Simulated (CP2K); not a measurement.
# PbI2: 6 runs along one coordinate

System: PbI2 (3 atoms in the cell).
Method: Kohn-Sham DFT of a periodic cell, PBEsol, GTH-PBE with UZH-TZVP basis, no spin polarisation (CP2K 2026.2).

The 6 runs differ only in the geometry, by an even scaling of the cell at fixed fractional positions. The structure derives from an entry of the Crystallography Open Database.

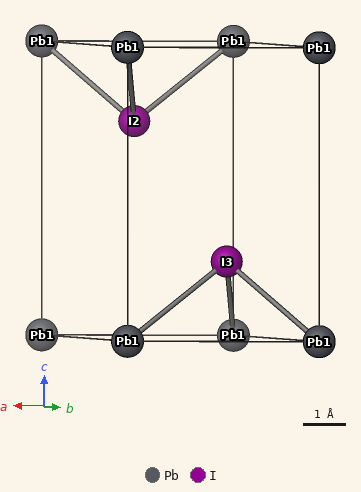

Figure 1. The structure of run 4 (ball-and-stick view of the cell of the calculation, seen at an oblique angle; atoms are numbered from 1 in the order of the input).

**Input of run 4**
```
&GLOBAL
  PROJECT pbi2_eos
  RUN_TYPE ENERGY_FORCE
  PRINT_LEVEL LOW
&END GLOBAL
&FORCE_EVAL
  METHOD QS
  STRESS_TENSOR ANALYTICAL
  &DFT
    BASIS_SET_FILE_NAME BASIS_MOLOPT_UZH
    POTENTIAL_FILE_NAME POTENTIAL_UZH
    WFN_RESTART_FILE_NAME previous-RESTART.kp
    &MGRID
      CUTOFF 450
      REL_CUTOFF 60
      NGRIDS 4
    &END MGRID
    &QS
      METHOD GPW
      EPS_DEFAULT 1.0E-10
    &END QS
    &KPOINTS
      SCHEME MONKHORST-PACK 7 7 4
      GAMMA_CENTERED T
      SYMMETRY T
      SYMMETRY_BACKEND SPGLIB
    &END KPOINTS
    &SCF
      SCF_GUESS RESTART
      EPS_SCF 1.0E-6
      MAX_SCF 100
      ADDED_MOS 12
      CHOLESKY OFF
      EPS_EIGVAL 1.0E-7
      &DIAGONALIZATION ON
        ALGORITHM STANDARD
      &END DIAGONALIZATION
      &MIXING ON
        METHOD BROYDEN_MIXING
        ALPHA 0.4
        BETA 1.5
        NBUFFER 8
      &END MIXING
      &SMEAR ON
        METHOD FERMI_DIRAC
        ELECTRONIC_TEMPERATURE 580.23
      &END SMEAR
    &END SCF
    &XC
      &XC_FUNCTIONAL
        &GGA_X_PBE_SOL
        &END GGA_X_PBE_SOL
        &GGA_C_PBE_SOL
        &END GGA_C_PBE_SOL
      &END XC_FUNCTIONAL
    &END XC
    &PRINT
      &KPOINTS ON
      &END KPOINTS
      &MULLIKEN ON
      &END MULLIKEN
      &MO ON
        ENERGIES T
        OCCUPATION_NUMBERS T
        &EACH
          QS_SCF 0
        &END EACH
        ADD_LAST NUMERIC
      &END MO
    &END PRINT
  &END DFT
  &SUBSYS
    &CELL
      A 4.5851664420 0.0000000000 0.0000000000
      B -2.2925832210 3.9708706194 0.0000000000
      C 0.0000000000 0.0000000000 7.0232066446
      PERIODIC XYZ
    &END CELL
    &COORD
      Pb  0.0000000000 0.0000000000 0.0000000000
      I   2.2925832212 1.3236235397 5.1620568838
      I   -0.0000000002 2.6472470797 1.8611497608
    &END COORD
    &KIND Pb
      BASIS_SET TZVP-MOLOPT-PBE-GTH-q4
      POTENTIAL GTH-PBE-q4
    &END KIND
    &KIND I
      BASIS_SET TZVP-MOLOPT-PBE-GTH-q7
      POTENTIAL GTH-PBE-q7
    &END KIND
    &PRINT
      &ATOMIC_COORDINATES ON
      &END ATOMIC_COORDINATES
      &CELL ON
      &END CELL
    &END PRINT
  &END SUBSYS
  &PRINT
    &FORCES ON
    &END FORCES
    &STRESS_TENSOR ON
    &END STRESS_TENSOR
  &END PRINT
&END FORCE_EVAL
```

Command:
```bash
OMP_NUM_THREADS=1 cp2k.psmp -i pbi2_eos.inp -o pbi2_eos.out
```

Run 3 differs from it as follows:
```diff
-      A 4.5851664420 0.0000000000 0.0000000000
-      B -2.2925832210 3.9708706194 0.0000000000
-      C 0.0000000000 0.0000000000 7.0232066446
+      A 4.5244286091 0.0000000000 0.0000000000
+      B -2.2622143045 3.9182701130 0.0000000000
+      C 0.0000000000 0.0000000000 6.9301730857
-      I   2.2925832212 1.3236235397 5.1620568838
-      I   -0.0000000002 2.6472470797 1.8611497608
+      I   2.2622143048 1.3060900375 5.0936772180
+      I   -0.0000000002 2.6121800755 1.8364958677
```

**Results, with one run withheld**

| run | volume per atom (Å³) | free energy per atom, from the lowest run given (meV) | pressure (GPa) | gap on the mesh (eV) |
| --- | --- | --- | --- | --- |
| 1 | 39.281 | 41.48 | 3.43 | 2.01 |
| 2 | 40.117 | 25.77 | 2.60 | 2.04 |
| 3 | 40.953 | ? | ? | ? |
| 4 | 42.624 | 1.66 | 0.59 | 2.10 |
| 5 | 43.460 | 0.00 | 0.05 | 2.12 |
| 6 | 44.296 | 0.99 | −0.43 | 2.14 |

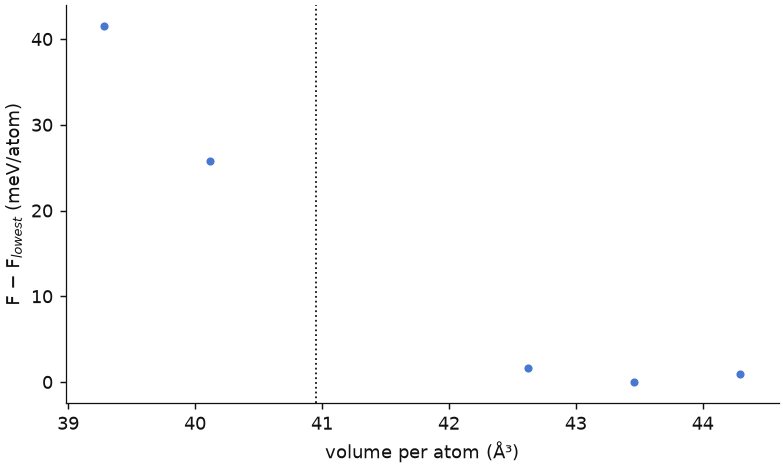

Figure 2. Free energy per atom of the runs given; the dotted line marks run 3.

Estimate the energy of run 3 from the others.

A cubic polynomial in V^(−2/3) (the Birch–Murnaghan form), fitted to the 5 runs given, misses them by under 0.01 meV per atom. With x = V^(−2/3) − 0.08292 Å⁻², it reads F = 5.6088 + 5293.9 x + 1.257e+06 x² + 5.2743e+06 x³ (meV per atom). At run 3 it gives 14.18 meV per atom, and the run itself gives 14.18. The slope of the fit gives a pressure −dF/dV of 1.86 GPa there, and the run prints 1.86 GPa. The fit has its minimum at 43.551 Å³ per atom, where V d²F/dV² gives 26.1 GPa. Cell shape and fractional positions are held, so this is the stiffness under even scaling; the relaxed bulk modulus wasn't computed and can be far lower in a crystal of layers, chains or molecules like this one. The gap on the mesh goes, without turning, from 2.01 eV in run 1 to 2.14 eV in run 6; run 3 has 2.06 eV. These are gaps of this functional on this mesh, which can miss the band edges; they aren't the measured gap.

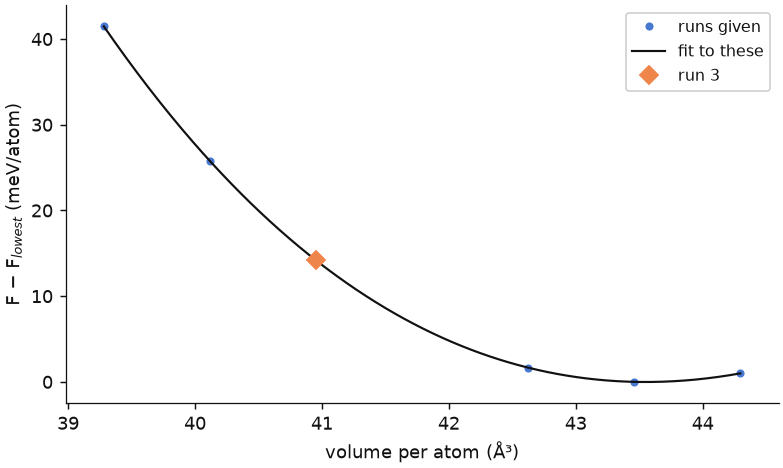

Figure 3. The fit and the withheld run.

**Some lines of the output (run 3)**
```
[...]
 CELL| Volume [angstrom^3]:                                           122.857647
 CELL_REF| Volume [angstrom^3]:                                       122.857647
                        Smear method:                                FERMI_DIRAC
  Step     Update method      Time    Convergence         Total energy    Change
  Fermi energy:                                                 0.10323888850448
  Total energy:                                               -26.47415564349299
  Total energy (extrapolated to T->0):                        -26.47415564349209
 MO| E(Fermi):            0.103239 a.u.          2.809273 eV
 MO| Band gap:            0.147323 a.u.          4.008866 eV
```

Notes: Spin–orbit coupling is left out, which matters for Pb.

Cost: 6 timed runs behind this (PBEsol single point; inputs of 3 atoms) took 14 to 20 s of wall time each (median 16 s), on one thread of Intel Xeon Platinum 8488C (Sapphire Rapids). The hosts were shared, so the times are rough.
